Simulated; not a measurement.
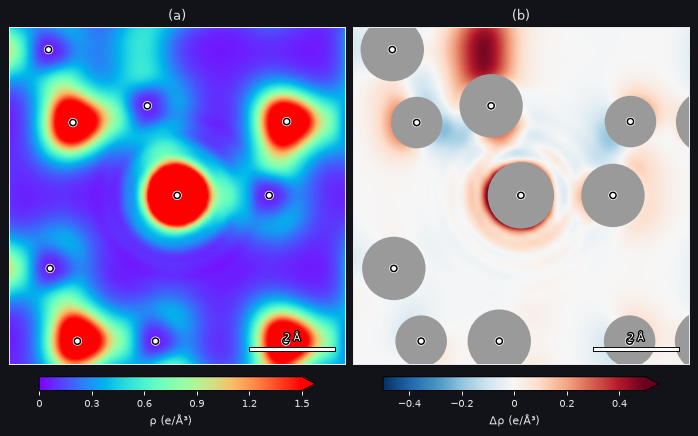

A point defect in SiC, in a 48-site supercell (relaxed): (a) valence pseudo-density and (b) its difference from the perfect crystal, on a plane through the defect site (centre) and two of its neighbours; periodic copies of the defect may show near the edges. Circles mark nuclei; grey discs cover the cores in (b).

Host space group Cmc2_1; k mesh 2×2×2, Gaussian smearing of 0.05 eV; spin-polarised. Periodic copies of the defect are only 6.2 Å apart, so its states may overlap. The defect started at one place with small seeded moments; other sites and spin states weren't tried.

Computed with an electronic-structure code, DFT PBE, scalar-relativistic, plane waves, PAW.

> Which defect is it: a carbon vacancy, interstitial H or Se on a carbon site?

Se on a carbon site: the site holds an atom whose density differs from that of its host twins. Counted by group (filled d shells left out), the cell holds 2 valence electrons more than the perfect one, and no moment.

Run times: 2.5 min (neutral defect) and 2.5 s (perfect supercell), on 4 threads of Intel(R) Xeon(R) 6975P-C (Granite Rapids), with other jobs on the host.
